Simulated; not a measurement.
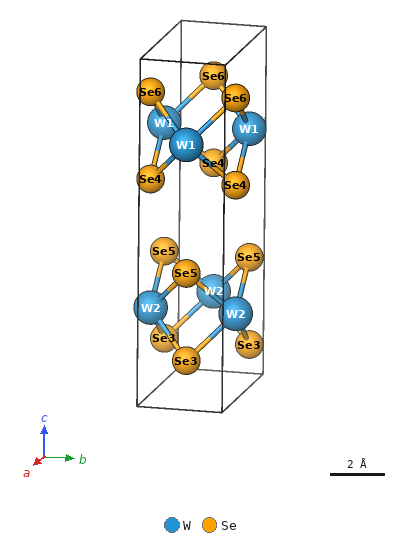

Fig. 1: The structure (ball-and-stick view of the cell 2 times as large as that of the calculation, set on its symmetry axes, seen slightly off an axis; atoms are numbered from 1 in the order of the input). An atom can appear more than once, as a periodic image.

# WSe2: a failed or faulty run and its cure

System: WSe2 (C2/m, 6 atoms in the cell).
Method of run A: DFT, PBEsol, plane waves, PAW, no spin polarisation.

The structure derives from an entry of the Crystallography Open Database. The run did not end well. Text and figures count atoms from 1; the logs count them from 0 in places.

### Input file, run A
```yaml
crystal:
  lattice:
    - [-3.2711504052, 0.0, 0.0]
    - [-1.6355752026, -2.8328993505, 0.0]
    - [-4.4979953647, -2.5969188346, 13.2206689562]
  atoms:
    - { symbol: W, position: [-0.3541916667, -0.3541916667, 0.75] }
    - { symbol: W, position: [0.4374916667, 0.4374916667, 0.25] }
    - { symbol: Se, position: [0.2202252211, 0.2202252211, 0.1233861811] }
    - { symbol: Se, position: [0.0952085545, 0.0952085545, 0.6233861811] }
    - { symbol: Se, position: [-0.0119085545, -0.0119085545, 0.3766138189] }
    - { symbol: Se, position: [-0.1369252211, -0.1369252211, 0.8766138189] }
basis:
  ecutwfc: 420
kpoints:
  mp_grid: { grid: [9, 9, 2] }
hamiltonian:
  xc: pbesol
scf:
  occupations: { method: gaussian, width: 0.05 }
  max_iter: 1
output:
  forces: true
  eigenvalues: true
  stress: true
```

Command:
```bash
dft run input.yaml --threads 2 --pin off --max-ram 5120MiB --backend cpu --events-out ev --progress --plain --runs-dir out
```

Hardware: 2 threads of AMD EPYC (Zen 3), 64 GiB of memory available, shared host.

### Output, shortened to warnings, some set-up lines, iterations and results (run A)
```
Error: did not converge after 1 iterations: dr2 = 2.35e-2 (threshold 1.00e-7), under the density mixer `msr1`, which `scf.mixing.algorithm: auto` chose by the deck's other keys (type `scf.mixing.algorithm: msr1` to keep it); raise `scf.max_iter`, which need not help a stalled SCF, or adjust the mixing (`scf.mixing`) or, under a smearing, its width (`scf.occupations.width`, in either direction: …
Basis set: ecut = 420 eV, 2439 PW (Γ), exchange–correlation on 48×48×192 points (8 copies of the dense FFT grid, shifted against one another)
Symmetry: 4 space group operations
k-points: 50 of 162
Initial density: superposition of atomic densities (neutral atoms: chi_scale 0, normalization atom), corrected by the library's trained network
[...]
SCF iter   1: F=—  HF=-42213.519910 eV  |F-HF|=—  |Δ(HF+E_count)|=         —  Δρ=5.00e-3  dr2=2.35e-2  ethr=1.77e-3  ⟨swp⟩=5.2  Hψ=25022  notcnv=0
preconditioner: auto → Resta (q_TF=auto, 2.601 Å⁻¹)  ε∞=6.0  [insulator: Δε(μ)=1.122 eV  Ē_g=9.016 eV  σ=0.050 eV  W_gap=1.00  n_scr=42 (ndim 8)  ℏωp=20.1 eV  f_vac=0.065  D(μ)=0.00/eV (n_scr^D=0)  ε∞_Penn≈6.0]
[...]
```

What should be changed in this input?

Answer. A setting was made wrong on purpose: too few SCF iterations. The cap is below what the field needs. The run did not converge: “did not converge after 1 iterations: dr2 = 2.35e-2 (threshold 1.00e-7), under the density mixer `msr1`, which `scf.mixing.algorithm: auto` chose by the deck's other keys (type `scf.mixing.algorithm: msr1` to keep it) …” Its last values aren't those of a finished run.

A run of the same system that converges differs from this input as follows (lines with − go, lines with + come):
```diff
-  max_iter: 1
```

### Output, shortened to warnings, some set-up lines, iterations and results (run B)
```
Basis set: ecut = 420 eV, 2439 PW (Γ), exchange–correlation on 48×48×192 points (8 copies of the dense FFT grid, shifted against one another)
Symmetry: 4 space group operations
k-points: 50 of 162
Initial density: superposition of atomic densities (neutral atoms: chi_scale 0, normalization atom), corrected by the library's trained network
[...]
SCF iter   1: F=—  HF=-42213.519317 eV  |F-HF|=—  |Δ(HF+E_count)|=         —  Δρ=4.97e-3  dr2=2.23e-2  ethr=1.77e-3  ⟨swp⟩=6.2  Hψ=10099  notcnv=0  defer=1
SCF iter   2: F=—  HF=-42213.521700 eV  |F-HF|=—  |Δ(HF+E_count)|=   2.38e-3  Δρ=2.71e-3  dr2=3.16e-3  ethr=2.43e-5  ⟨swp⟩=2.7  Hψ=5245  notcnv=0  defer=83
SCF iter   3: F=—  HF=-42213.523355 eV  |F-HF|=—  |Δ(HF+E_count)|=   1.66e-3  Δρ=1.41e-3  dr2=8.96e-4  ethr=3.43e-6  ⟨swp⟩=2.1  Hψ=3024  notcnv=0  defer=46
SCF iter   4: F=—  HF=-42213.524094 eV  |F-HF|=—  |Δ(HF+E_count)|=   7.39e-4  Δρ=1.05e-4  dr2=2.62e-5  ethr=9.74e-7  ⟨swp⟩=2.0  Hψ=3564  notcnv=0  defer=46
SCF iter   5: F=—  HF=-42213.524110 eV  |F-HF|=—  |Δ(HF+E_count)|=   1.57e-5  Δρ=3.77e-5  dr2=2.69e-6  ethr=2.84e-8  ⟨swp⟩=2.1  Hψ=3621  notcnv=0  defer=46
SCF iter   6: F=—  HF=-42213.524112 eV  |F-HF|=—  |Δ(HF+E_count)|=   2.09e-6  Δρ=1.44e-5  dr2=5.19e-7  ethr=2.93e-9  ⟨swp⟩=2.0  Hψ=4867  notcnv=0  defer=46
SCF iter   7: F=—  HF=-42213.524112 eV  |F-HF|=—  |Δ(HF+E_count)|=   3.20e-7  Δρ=7.32e-6  dr2=3.99e-7  ethr=5.65e-10  ⟨swp⟩=2.0  Hψ=4802  notcnv=0  defer=46
SCF iter   8: F=-42213.524112 eV  HF=-42213.524112 eV  |F-HF|=1.84e-8  |Δ(HF+E_count)|=   1.98e-8  Δρ=2.47e-6  dr2=2.38e-8  ethr=1.09e-10  ⟨swp⟩=7.4  Hψ=11382  notcnv=0
SCF 1 converged in 8 iterations: F = -42213.524112 eV  dr2 = 2.38e-8
SCF converged after 8 iterations
Free energy (F): -42213.524112 eV
Harris-Foulkes:  -42213.524112 eV  (|F-HF|=1.84e-8)
Internal energy: -42213.524112 eV  (E = F + TS)
E sigma→0 (E₀):  -42213.524112 eV
Fermi energy:    13.147036 eV
--- Per-component energies (eV) ---
  E_band       = -1710.014623
  E_kinetic    = 1380.219839
  E_local      = -11755.487328  (includes V_loc(G=0)·N_el)
  E_nonlocal   = -2362.011728
  E_hartree    = 5642.755548
  E_xc         = -946.319674
  E_vxc        = -873.033652  (∫ρ·V_xc dr)
  E_paw        = -24344.658605  (= ΣΔE_a)
  E_vpaw       = 614.791247  (= ΣTr[D̂ρ^β])
  E_aug_tail   = -0.002551  (compensation charges beyond the density's cutoff)
  E_ewald      = -9832.496999
  E_core_change = 4.477386  (= ΣΔE_core)
  E_smearing   = -0.000000  (= −TS)
  E_closure    = 0.000000  (closes the sum)
  Σ components = -42213.524112   (vs F -42213.524112, Δ=0.00e0)
--- Forces (eV/Å), atoms counted from 1 ---
  atom   1  W      0.01534466     0.00885924    -0.00074231
  atom   2  W     -0.01534466    -0.00885924     0.00074231
  atom   3  Se    -0.01708028    -0.00986131     0.01906753
  atom   4  Se    -0.00284362    -0.00164177    -0.00591016
  atom   5  Se     0.00284362     0.00164177     0.00591016
  atom   6  Se     0.01708028     0.00986131    -0.01906753
  max |Σ_I F_I| component: 3.47e-18 eV/Å
--- Stress (GPa, compression-positive) ---
        0.017335      -0.041279      -0.166260
       -0.041279       0.064999      -0.095990
       -0.166259      -0.095990       0.168796
  P = ⅓ Tr σ = 0.0837 GPa (0.837 kbar)
```

### The two runs side by side

| quantity | run A | run B |
| --- | --- | --- |
| outcome | not converged | converged |
| free energy per atom (eV) | – | −7035.5874 |
| gap on the mesh (eV) | – | 1.13 |
| pressure (GPa) | – | 0.08 |
| volume per atom (Å³) | – | 20.42 |
| largest force (eV/Å) | – | 0.027 |
| SCF iterations | – | 8 |
| irreducible k-points | – | 50 |
| plane waves at Γ | – | 2439 |
| wall time (shared host) | 3.9 s | 9.2 s |

Notes on run B: Spin–orbit coupling is left out, which matters for W.
